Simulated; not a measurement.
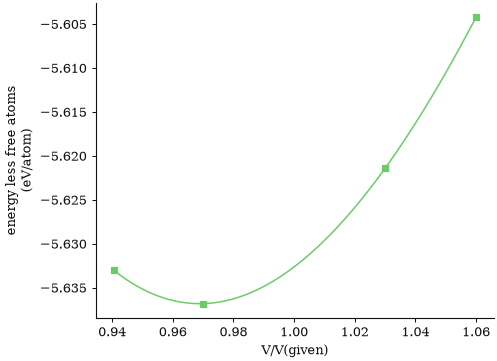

The figure shows the energy less free atoms against V/V(given) for HfH₂, space group I4/mmm (No. 139).

The given structure:
```yaml
crystal:
  lattice:
    - [-1.73070, 1.73070, 2.14480]
    - [1.73070, -1.73070, 2.14480]
    - [1.73070, 1.73070, -2.14480]
  atoms:
    - { symbol: Hf, position: [0.00000, 0.00000, 0.00000] }
    - { symbol: H, position: [0.25000, 0.75000, 0.50000] }
    - { symbol: H, position: [0.75000, 0.25000, 0.50000] }
```

Method: periodic Kohn-Sham DFT of a crystal at fixed atoms, scaled to the stated factor times the given cell; pressure positive in compression, energy less spherical unpolarised free atoms. Level: LDA.

method all-electron LAPW; relativity scalar; k mesh 15×15×15; occupations Fermi–Dirac; smearing width 0.03 eV; basis error target 0.5 (meV/atom); nucleus Gaussian.

V(given) is 8.57 Å³/atom.

From this curve and the settings, what does the calculation give for the pressure at the same points?

The pressure falls from 5.2 GPa at V/V(given) 0.941 to −12.4 GPa at 1.060, and changes sign near 0.969.

```tsv
V/V(given)	pressure (GPa)
0.941	5.2
0.970	-0.2
1.030	-8.9
1.060	-12.4
```

Limits of the calculation: no spin-orbit coupling on heavy atoms; the atomic fractions, and in a volume scan the shape, are frozen while scaling, which makes layered, chain and framework solids too stiff.

Run times: 4 timed runs behind this (inputs of 3 atoms) took 36 to 38 s of wall time each, on one thread of Intel Xeon 6975P-C (Granite Rapids). Launch command: `dft run input.yaml --threads 1 --pin off --max-ram 4096MiB --backend cpu --events-out ev --progress --plain --runs-dir out`. The hosts were shared with other jobs. The program was a development build.
